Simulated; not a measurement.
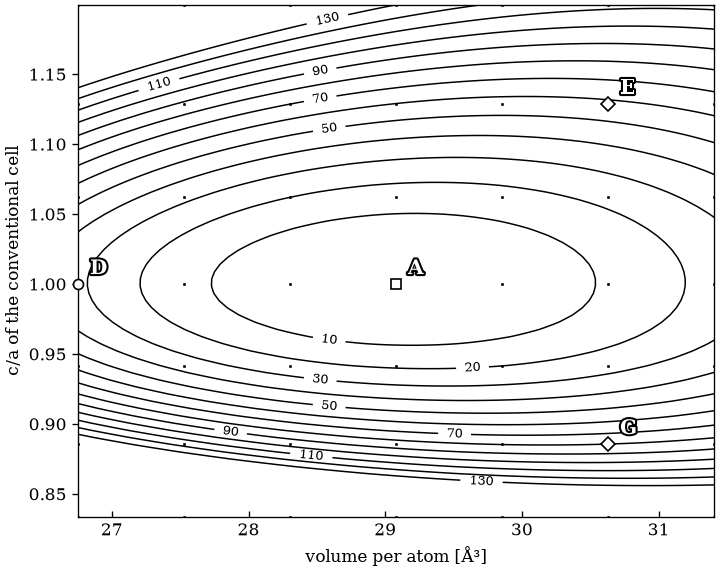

InSb (Fm-3m, No. 225; 2 atoms in the cell). 
- The energy is mapped over volume and the cell's shape.
- Coordinates scanned: (1) volume per atom; (2) c/a of the conventional cell.
- Nothing is relaxed (symmetry fixes all fractional coordinates).
- The grid has 7 × 7 points.
- Points are written as (first, second).
- Energies: meV/atom, counted from the lowest grid point.
- Level of theory: DFT PBE, scalar-relativistic, plane waves, PAW. Settings: cutoff 420 eV, k-mesh 14×14×14, gaussian smearing 0.15 eV, no spin polarisation.

Drawn: contour lines labelled in meV/atom (none above 130), dots at the grid points, lettered points. Between grid points the surface is interpolated.

Q: Is G the lowest point of the computed grid?

A: No. G lies 80 meV/atom above the lowest grid point, which is at (29.08 Å³, 1.000).

Q: What kind of point is each of A, E, G: minimum, saddle, maximum or slope?

A: A: minimum; E: on a slope; G: on a slope. (In these two coordinates alone; a stationary point may lie a little off the grid point.)

Q: Which space group has the cell at each letter?

A: A: Fm-3m; D: Fm-3m; E: I4/mmm; G: I4/mmm.

PAW datasets: the set soft_1.

Time and hardware: the run behind this (2 atoms in its input) took 19 min (wall time) on one thread of Arm Neoverse N1. The command was `dft run input.yaml --threads 1 --pin off --max-ram 2048MiB --backend cpu --events-out ev --progress --plain --runs-dir out`. The host was shared, and the program was a development build.
